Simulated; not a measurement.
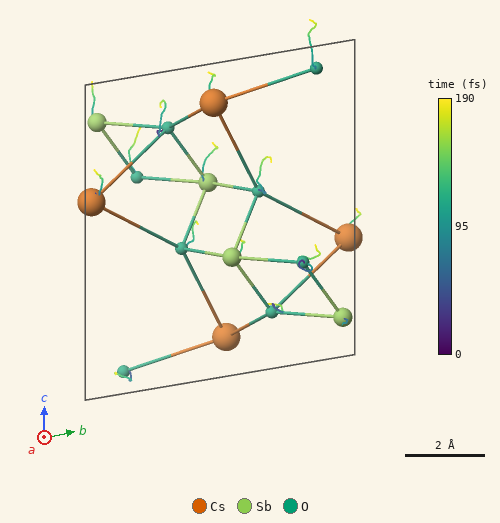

Molecular dynamics of a 16-atom cell of CsSbO$_{2}$ (set up in C2/c), 190 fs long. Lines trace each atom's path, coloured by time; spheres stand at the starting positions. Seen along the a axis in the simulation cell.

Level of theory: DFT PBE-D3(BJ), scalar-relativistic, plane waves, PAW. Settings: plane-wave cutoff 420 eV; k-point mesh 1 × 1 × 1; Fermi-Dirac smearing 0.05 eV; low-accuracy preset; Langevin thermostat and barostat (NPT); set temperature 900 K; time step 1 fs; friction 0.02 per fs; target pressure 0 GPa.

> How do the atoms move?

Root-mean-square distances from the starting positions over the second half, with the common drift of all atoms taken out: Cs 0.33 Å, O 0.33 Å, Sb 0.29 Å. The run lasts only 190 fs, too short to tell vibration from diffusion. Over the second half the temperature averages 863 K (spread ±178 K). The potential energy still changes at the end, so equilibrium isn't shown. The potential energy in the second half lies on average 101 meV per atom above the first frame. The mean pressure there is −0.1 GPa. The volume ends +8.2 % from the start. The conserved quantity stays between −0.069 and 0.046 meV per atom of its start. A straight-line fit has a slope that amounts to +0.00079 meV per atom over 190 fs (under 0.1 % of the mean kinetic energy), and the ripple about it is under 0.1 % of the kinetic energy's fluctuation. With a drift under 2 % and a ripple under 7 %, the integration is accurate.

Limits of the set-up: the program's low-accuracy preset was used.

Cost: the PBE-D3(BJ) dynamics run behind this (16 atoms in its input) took 10 min of wall time on one thread of Arm Neoverse V1. The command was `dft run input.yaml --threads 1 --pin off --max-ram 3072MiB --backend cpu --events-out ev --progress --plain --runs-dir out`. The host was shared with other jobs. The program was a development build.
